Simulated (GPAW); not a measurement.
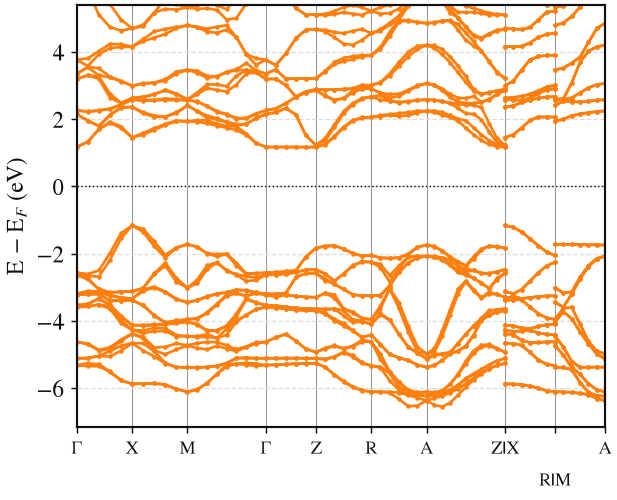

Describe the figure.

Band structure of TiPbO$_{3}$, space group P4mm, 5 atoms in the cell (a = 3.880 Å, c = 4.286 Å (tetragonal axes)). GPAW 26.7.0; RPBE, Ti d U = 3 eV, the program's PAW data sets (release 1.2.1) made for this functional, spin-orbit coupling, no magnetisation, 6×6×5 k mesh, 800 eV cutoff, Fermi-Dirac smearing of 0.05 eV. Energies are counted from the Fermi level.

The bands leave a gap. The gap along this path is 2.33 eV and indirect, from the valence-band top at X to the conduction-band bottom at Z; the smallest direct gap is 2.61 eV, at X. The top valence band spans 1.4 eV and the lowest conduction band 1.1 eV. The direct gaps are 3.74 eV at Γ, 3.00 eV at Z and 3.98 eV at A.

Spin-orbit coupling was added after a scalar SCF, so levels and gaps hold it while energy, forces, pressure and moments don't. This program's spin-orbit splittings come out too wide for heavy elements. The cell is at 10 GPa in this functional. The cell is a database's computed one.

The RPBE+U band structure behind this (5 atoms in its input) took 3.4 min of wall time on one thread of Arm Neoverse V1. The host was shared with other jobs, which can slow a run.
